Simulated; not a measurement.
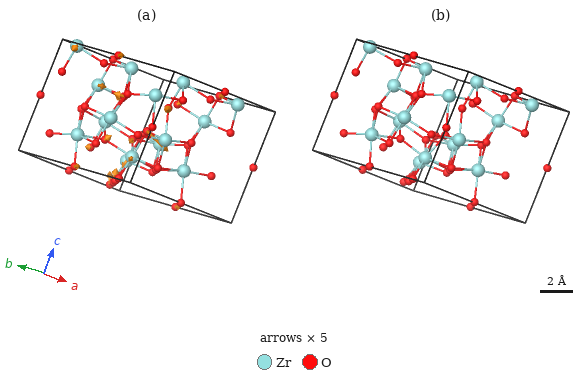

The structure of a defect cell of composition Zr15O32 (cell charge −2) before (left) and after (right) a relaxation, at one scale. The orange arrows give the displacements, magnified 5 times.

Style: ball-and-stick. Shown: the cell of the calculation (origin shifted), from a free direction.

These are results of an electronic-structure code, DFT, PBE, plane-wave PAW, default files, scalar-relativistic, not measurements. Set-up: plane-wave cutoff 420 eV; k-point mesh 3 × 3 × 3; occupations fermi dirac; smearing width 0.01 eV; collinear spin; atoms relaxed in a fixed cell; force threshold 0.03 eV/Å; at most 40 steps.

Question: Summarise the run.

Answer: After 8 accepted moves (10 points after the start) the energy has fallen by 1.744 eV per cell of the calculation. Largest force component: 2.2 eV/Å at the start, 0.019 eV/Å at the end. The line search rejected the trial steps at points 7, 9 of the run, counted from 0. An O atom moves most: 0.40 Å along [2 −3 −2]. Largest moves by element: O 0.40 Å, Zr 0.15 Å. The cell doesn't change. Among the contacts that change: O–Zr 2.267 → 2.130 Å, O–Zr 2.236 → 2.098 Å, O–Zr 2.152 → 2.283 Å, O–Zr 2.158 → 2.029 Å. Bond angles that change, for instance: Zr–O–Zr 145.2° → 154.0°, Zr–O–Zr 132.8° → 141.2°, Zr–O–Zr 109.8° → 117.7°.

Limits of the set-up: the cell is charged, on a uniform background, and energies carry no finite-size correction.

Time and hardware: the run behind this (47 atoms in its input) took 20 min (wall time) on 4 threads of Intel Xeon at 2.6 GHz (Ice Lake), with a peak memory of 5.1 GiB. Command: `dft run input.yaml --threads 4 --pin off --max-ram 10240MiB --backend cpu --events-out ev --progress --plain --runs-dir out`. The host was shared, so the time is rough. The program was a development build.
